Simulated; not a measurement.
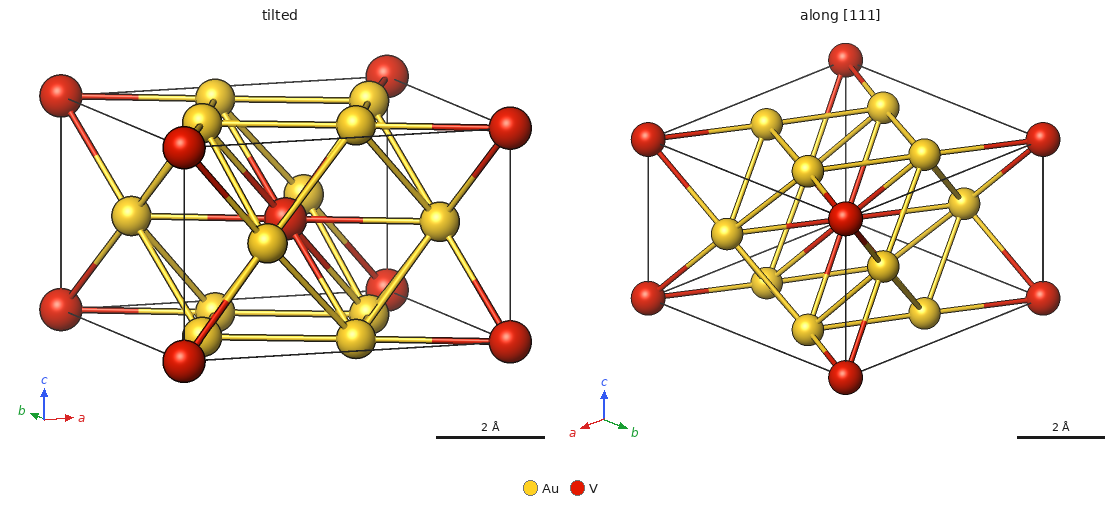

Structure drawing (ball-and-stick), viewed slightly off an axis and along [111]. The wireframe shows the conventional unit cell. Cell: a = 6.482 Å, b = 6.482 Å, c = 4.024 Å, α = 90.00°, β = 90.00°, γ = 90.00°.

What can be read from this drawing?

This is VAu₄. The lattice is body-centred tetragonal and the space group I4/m (No. 87). The cell comprises 2 formula units: 2 V, 8 Au. Each Au atom is coordinated by nine Au and three V in a cuboctahedral arrangement (about 2.8 to 3.0 Å to Au, 2.9 Å to V). Each V atom is coordinated by twelve Au in a cuboctahedral arrangement at about 2.9 Å. The bonds build a three-dimensional framework.

Starting structure: a structure listed in the Materials Project. It was relaxed at fixed volume with DFT PBE, scalar-relativistic, plane waves, PAW.

Timing: the PBE fixed-volume relaxation behind this (10 atoms in its input) took 2.5 min of wall time on 4 threads of Arm Neoverse V2, with a peak memory of 1.6 GiB. The host was shared, and the program was a development build.
